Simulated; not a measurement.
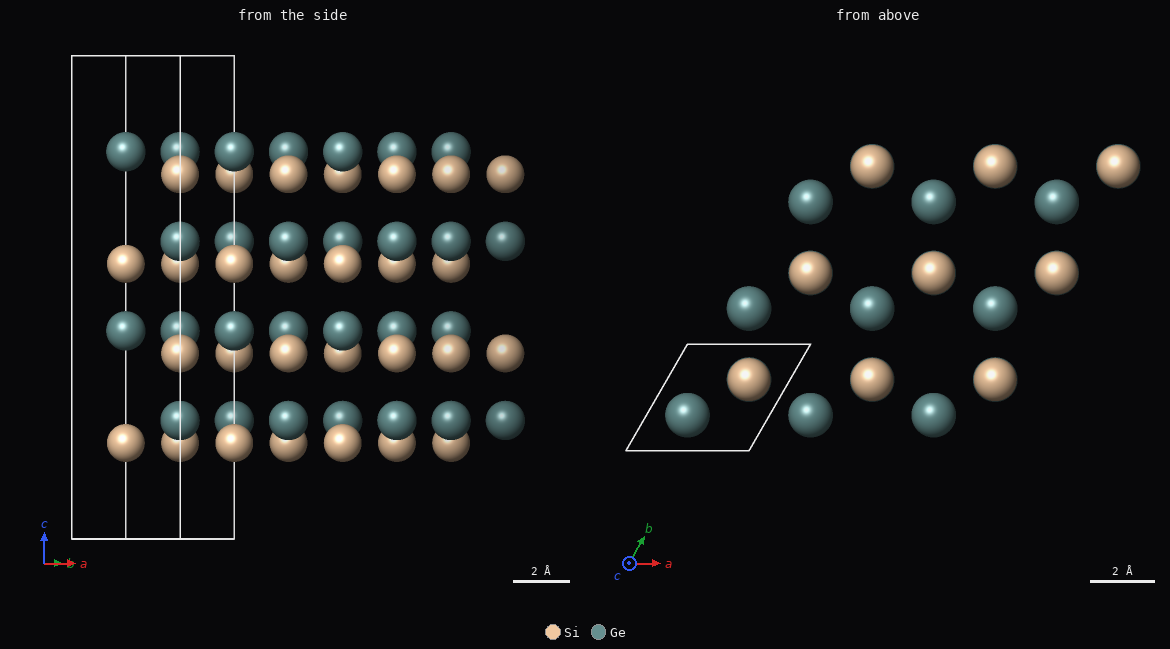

A spheres-only picture of a periodic slab, seen from the side and from above. The surface normal points up in side views; the box is the simulation cell. 3×3 cells are drawn in the plane, with atoms at the edges repeated.

The cell holds 4 Si, 4 Ge.

Question: Are the two faces alike, and what ends them?

Answer: The top face ends in Ge, the bottom face in Si. The faces differ, so the slab can carry a dipole.

Question: What is the thickness of the slab?

Answer: About 10 Å from the lowest to the highest atom, with about 7 Å of vacuum to the next image.

Question: State the number of planes and their content from above.

Answer: Eight planes: Ge / Si / Ge / Si / Ge / Si / Ge / Si.

The cell started as a structure listed in the Materials Project. The crystal was then opened or pressed together across a cut. It was run through an electronic-structure code as a DFT input.

At this level of theory the run's own cell isn't at rest (forces up to 0.7 eV/Å), so its distances can differ from those at equilibrium, the more so the softer the solid.

Timing: the r2SCAN single point behind this (8 atoms in its input) took 37 s of wall time on 2 threads of Intel Xeon at 2.5 GHz (Skylake/Cascade Lake), with a peak memory of 0.94 GiB. The host was shared with other jobs. The program was a development build.
